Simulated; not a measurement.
# Tl (Thallium) (P6_3/mmc): convergence with k mesh

Aim: find how far k mesh must go before the results for Tl (Thallium) settle, at PBEsol. This setting moves, with any that are tied to it; all else stays.

Program: an electronic-structure code. These are calculated values, not measurements. Logs are shortened: lines on timing, memory, paths and dates and some standing lists are left out, and cuts for length are marked.

### 1 The structure

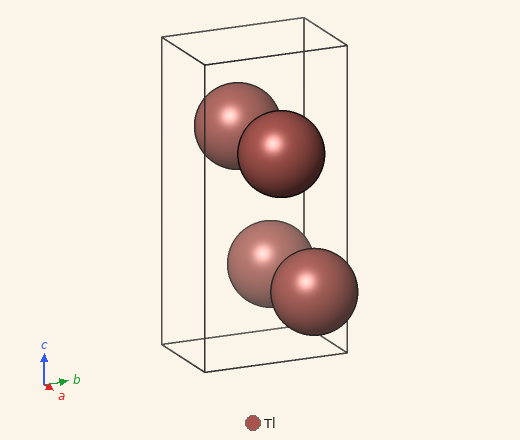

The structure, seen slightly off an axis (thallium brown).

### 2 With k mesh 2 × 2 × 1

Input file input.yaml:

```yaml
crystal:
  lattice:
    - [3.456, 0.0, 0.0]
    - [-1.728, 2.9929837955, 0.0]
    - [0.0, 0.0, 5.525]
  atoms:
    - { symbol: Tl, position: [0.6666666667, 0.3333333333, 0.75] }
    - { symbol: Tl, position: [0.3333333333, 0.6666666667, 0.25] }
kpoints:
  mp_grid: { grid: [2, 2, 1] }
scf:
  occupations: { method: fermi_dirac, width: 0.05 }
hamiltonian:
  xc: pbesol
  pseudopotentials: { kind: all_electron, lapw: { basis_error: 0.001 } }
output:
  forces: true
  stress: true
  eigenvalues: true
```

Potentials or basis: all-electron LAPW, scalar-relativistic.

On the command line:

```bash
$ dft run input.yaml --threads 1 --pin off --max-ram 3072MiB --backend cpu --events-out ev --progress --plain --runs-dir out
```

Wall time 1.3 s (1 thread of Arm Neoverse V2, shared host); peak memory 0.23 GiB.

What came out:

```
Free energy            : -1101255.2374 eV
Pressure               : 8.7 GPa
Band gap on the k mesh : 1.22 eV, direct
```

### 3 With k mesh 3 × 3 × 2

input.yaml, as its differences from that of step 2:

```diff
@@ -9,3 +9,3 @@
 kpoints:
-  mp_grid: { grid: [2, 2, 1] }
+  mp_grid: { grid: [3, 3, 2] }
 scf:
```

Potentials or basis: all-electron LAPW, scalar-relativistic.

On the command line:

```bash
$ dft run input.yaml --threads 1 --pin off --max-ram 3072MiB --backend cpu --events-out ev --progress --plain --runs-dir out
```

Run time: 2.4 s. Hardware: 1 thread of Arm Neoverse V2, shared host; peak memory 0.24 GiB.

Results:

| Property | Result |
| --- | --- |
| Free energy | -1101254.8657 eV |
| Pressure | -0.1 GPa |
| Band gap on the k mesh | none (metal or under the smearing width) |

### 4 With k mesh 4 × 4 × 2

input.yaml, as its differences from that of step 3:

```diff
@@ -9,3 +9,3 @@
 kpoints:
-  mp_grid: { grid: [3, 3, 2] }
+  mp_grid: { grid: [4, 4, 2] }
 scf:
```

On the command line:

```bash
$ dft run input.yaml --threads 1 --pin off --max-ram 3072MiB --backend cpu --events-out ev --progress --plain --runs-dir out
```

It took 2.8 s on 1 thread of Arm Neoverse V2, shared host; peak memory 0.24 GiB.

What came out:

```
Free energy            : -1101255.4622 eV
Pressure               : 1.9 GPa
Band gap on the k mesh : none (metal or under the smearing width)
```

### 5 With k mesh 6 × 6 × 3

input.yaml, as its differences from that of step 4:

```diff
@@ -9,3 +9,3 @@
 kpoints:
-  mp_grid: { grid: [4, 4, 2] }
+  mp_grid: { grid: [6, 6, 3] }
 scf:
```

On the command line:

```bash
$ dft run input.yaml --threads 1 --pin off --max-ram 3072MiB --backend cpu --events-out ev --progress --plain --runs-dir out
```

It took 4.2 s on 1 thread of Arm Neoverse V2, shared host; peak memory 0.26 GiB.

What came out:

- Free energy: -1101255.5297 eV
- Pressure: -0.1 GPa
- Band gap on the k mesh: none (metal or under the smearing width)

### 6 With k mesh 7 × 7 × 4

input.yaml, as its differences from that of step 5:

```diff
@@ -9,3 +9,3 @@
 kpoints:
-  mp_grid: { grid: [6, 6, 3] }
+  mp_grid: { grid: [7, 7, 4] }
 scf:
```

Potentials or basis: all-electron LAPW, scalar-relativistic.

On the command line:

```bash
$ dft run input.yaml --threads 1 --pin off --max-ram 3072MiB --backend cpu --events-out ev --progress --plain --runs-dir out
```

Wall time 6.5 s (1 thread of Arm Neoverse V2, shared host); peak memory 0.28 GiB.

What came out:

| Item | Value |
| --- | --- |
| Free energy | -1101255.4993 eV |
| Pressure | 0.1 GPa |
| Band gap on the k mesh | none (metal or under the smearing width) |

### 7 With k mesh 9 × 9 × 5

input.yaml, as its differences from that of step 6:

```diff
@@ -9,3 +9,3 @@
 kpoints:
-  mp_grid: { grid: [7, 7, 4] }
+  mp_grid: { grid: [9, 9, 5] }
 scf:
```

On the command line:

```bash
$ dft run input.yaml --threads 1 --pin off --max-ram 3072MiB --backend cpu --events-out ev --progress --plain --runs-dir out
```

Wall time 9.4 s (1 thread of Arm Neoverse V2, shared host); peak memory 0.3 GiB.

What came out:

- Free energy: -1101255.5454 eV
- Pressure: 0.2 GPa
- Band gap on the k mesh: none (metal or under the smearing width)

### 8 With k mesh 11 × 11 × 6

input.yaml, as its differences from that of step 7:

```diff
@@ -9,3 +9,3 @@
 kpoints:
-  mp_grid: { grid: [9, 9, 5] }
+  mp_grid: { grid: [11, 11, 6] }
 scf:
```

On the command line:

```bash
$ dft run input.yaml --threads 1 --pin off --max-ram 3072MiB --backend cpu --events-out ev --progress --plain --runs-dir out
```

Run time: 16 s. Hardware: 1 thread of Arm Neoverse V2, shared host; peak memory 0.37 GiB.

The run converged. Its results:

```yaml
Free_energy: -1101255.5734 eV
Pressure: 0.0 GPa
Band_gap_on_the_k_mesh: none (metal or under the smearing width)
```

### 9 With k mesh 13 × 13 × 7

input.yaml, as its differences from that of step 8:

```diff
@@ -9,3 +9,3 @@
 kpoints:
-  mp_grid: { grid: [11, 11, 6] }
+  mp_grid: { grid: [13, 13, 7] }
 scf:
```

Potentials or basis: all-electron LAPW, scalar-relativistic.

On the command line:

```bash
$ dft run input.yaml --threads 1 --pin off --max-ram 3072MiB --backend cpu --events-out ev --progress --plain --runs-dir out
```

The program printed:

```text
Warning: RAYON_NUM_THREADS=1 ignored (pool sized by the plan → 1); use --threads N
LAPW: plane waves up to 6.623 Å⁻¹, error target 1.0e-3 eV per atom; small_component_spin mean_spin; Tl in spheres of 1.704 Å, 35 of its electrons in bands, Dirac shells [] (how accurate: hamiltonian.pseudopotentials.lapw.basis_error, Limitations)
Engine: dft, aarch64-unknown-linux-gnu
Pseudopotentials: kind: all_electron
Pseudopotential: Tl, LAPW, valence charge 35, lapw/all_electron/scalar/gaussian/Tl, Koelling and Harmon's equation, gaussian nucleus
Functional definition: PBEsol
  exchange = pbesol_x
  correlation = pbesol_c
Crystal: 2 atoms, lattice volume = 57.149 Å³
Basis set: ecut = 167.13372019703004 eV, 287 PW (Γ), exchange–correlation at level 2
Bands: 42, of which v1, the nominal top of the filled ones, is band 35 counted from 1 (34 counted from 0)
Symmetry: 24 space group operations
Space group: P63/mmc (ITA 194), of the structure as read, at distance tolerance 3.9e-5 Å
k-points: 84 of 1183
Non-local potential: Tl, projectors of the file, none
Initial density: superposition of atomic densities (chi_scale 0.1, normalization cell)
[... 13 lines left out ...]
Free energy (F): -1101255.568022 eV
Harris-Foulkes:  -1101255.568022 eV  (|F-HF|=3.56e-8)
Internal energy: -1101255.561108 eV  (E = F + TS)
E sigma→0 (E₀):  -1101255.564565 eV
Entropy (-TS):   -0.006914 eV (-3.457 meV/atom)
Fermi energy:    15.473237 eV
--- Per-component energies (eV) ---
  E_band       = -3618.544580
  E_kinetic    = 1264625.016995
  E_xc         = -20414.732108
  E_electrostatic = -2345465.845995  (all electrons and nuclei)
  E_smearing   = -0.006914  (= −TS)
  E_closure    = 0.000000  (closes the sum)
  E_atoms      = -1101250.324580  (free atoms, spherical and without spin; not in F)
  Σ components = -1101255.568022   (vs F -1101255.568022, Δ=0.00e0)
  Basis errors (estimates in eV, not in F): energy 2.1e-4 per atom: plane waves 2.1e-4 (1.1e-4 summed), levels above the bands 9.3e-95, relativity 1.6e-8, radial functions 2.9e-6, core shells 6.7e-9; eigenvalues (radial functions only) 1.1e-4; not estimated: angular momenta, meshes, grids; target (lapw.basis_error) 1.0e-3; muffin-tin radii Tl 1.704 Å
--- Forces (eV/Å), atoms counted from 1 ---
  atom   1  Tl     0.00000000     0.00000000     0.00000000
  atom   2  Tl     0.00000000    -0.00000000     0.00000000
  max |Σ_I F_I| component: 4.05e-18 eV/Å
--- Stress (GPa, compression-positive) ---
        0.405259      -0.000000       0.000000
       -0.000000       0.405259       0.000000
        0.000000       0.000000      -0.737567
  P = ⅓ Tr σ = 0.0243 GPa (0.243 kbar)
--- Band table (eV; the first three rows and the last of 84) ---
  k-point 0: bands = ["-111.1803", "-111.1801", "-94.5066", "-94.5066", "-94.5066", "-94.5066", "-94.5059", "-94.5059", "-94.5059", "-94.5059", "-94.5056", "-94.5056", "-94.5056", "-94.5056", "-94.5055", "-94.5055", "-56.3637", "-56.3565", "-56.3565", "-56.3548", "-56.3548", "-56.3547", "3.7076", "3.9424", "3.9652", "3.9652", "4.0194", "4.0194", "4.0812", "4.0812", "4.4220", "4.4220", "5.3985", "10.3592", "12.5890", "23.4351", "23.4351", "25.5171", "25.5171", "25.7085", "26.2467", "26.3765"]
  k-point 1: bands = ["-111.1803", "-111.1801", "-94.5066", "-94.5066", "-94.5066", "-94.5066", "-94.5059", "-94.5059", "-94.5059", "-94.5059", "-94.5056", "-94.5056", "-94.5056", "-94.5056", "-94.5055", "-94.5055", "-56.3632", "-56.3564", "-56.3564", "-56.3552", "-56.3549", "-56.3549", "3.7224", "3.9386", "3.9449", "3.9449", "4.0074", "4.0074", "4.1212", "4.1212", "4.4146", "4.4146", "5.5106", "9.5507", "13.6193", "23.5248", "23.5248", "24.9398", "25.4103", "25.4103", "25.7297", "26.2144"]
  k-point 2: bands = ["-111.1803", "-111.1802", "-94.5066", "-94.5066", "-94.5066", "-94.5066", "-94.5059", "-94.5059", "-94.5059", "-94.5059", "-94.5056", "-94.5056", "-94.5056", "-94.5056", "-94.5055", "-94.5055", "-56.3620", "-56.3564", "-56.3562", "-56.3562", "-56.3551", "-56.3551", "3.7632", "3.9192", "3.9235", "3.9235", "3.9778", "3.9778", "4.1976", "4.1976", "4.3897", "4.3897", "5.8567", "8.3466", "15.4874", "22.4934", "23.7848", "23.7848", "25.1026", "25.1026", "25.7738", "26.1225"]
  k-point 83: bands = ["-111.1801", "-111.1801", "-94.5066", "-94.5066", "-94.5066", "-94.5066", "-94.5059", "-94.5059", "-94.5059", "-94.5059", "-94.5056", "-94.5056", "-94.5056", "-94.5056", "-94.5055", "-94.5055", "-56.3617", "-56.3616", "-56.3598", "-56.3592", "-56.3567", "-56.3566", "3.7864", "3.7874", "3.9511", "4.0451", "4.1046", "4.1459", "4.2015", "4.2021", "4.4253", "4.4443", "11.1205", "11.3870", "14.4349", "14.6336", "15.6072", "16.3104", "22.4804", "23.0179", "25.5805", "26.9458"]
```

Wall time 19 s (1 thread of Arm Neoverse V2, shared host); peak memory 0.41 GiB.

Results:

- Free energy: -1101255.5680 eV
- Pressure: 0.0 GPa
- Band gap on the k mesh: none (metal or under the smearing width)

### 10 Summary

```tsv
k mesh	energy less the tightest run, at zero smearing (meV/atom)	pressure (GPa)	gap on the mesh (eV)	SCF cycles	CPU time (s)	peak memory (GiB)
2 × 2 × 1	163.61	8.67	1.218	7	1.3	0.23
3 × 3 × 2	353.63	-0.11	0.000	7	2.4	0.24
4 × 4 × 2	54.51	1.88	0.000	7	2.8	0.24
6 × 6 × 3	22.30	-0.06	0.000	7	4.2	0.26
7 × 7 × 4	36.42	0.10	0.000	7	6.5	0.28
9 × 9 × 5	13.20	0.23	0.000	7	9.4	0.3
11 × 11 × 6	-2.04	0.00	0.000	7	16	0.37
13 × 13 × 7	0.00	0.02	0.000	6	19	0.41
```

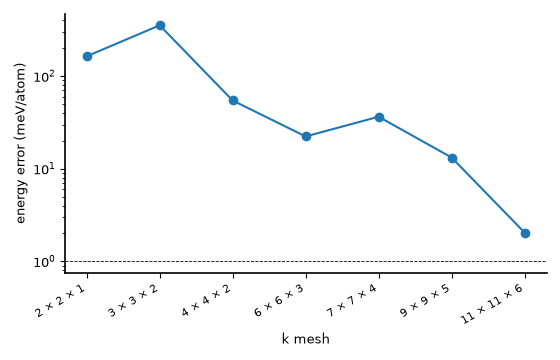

Size of the energy error against the tightest run, which is left out; errors under 0.01 meV/atom are drawn at 0.01, and the dashed line marks 1 meV/atom.

Against the tightest run, the pressure stays within 0.1 GPa from 11 × 11 × 6 on; the gap on the mesh stays within 0.01 eV from 3 × 3 × 2 on. Not settled before the last step: the energy (to 1 meV/atom). Meshes of other sizes hit other points, so gaps and Fermi surfaces needn't settle smoothly. The tightest run that finished is the yardstick and may itself not be fully converged.
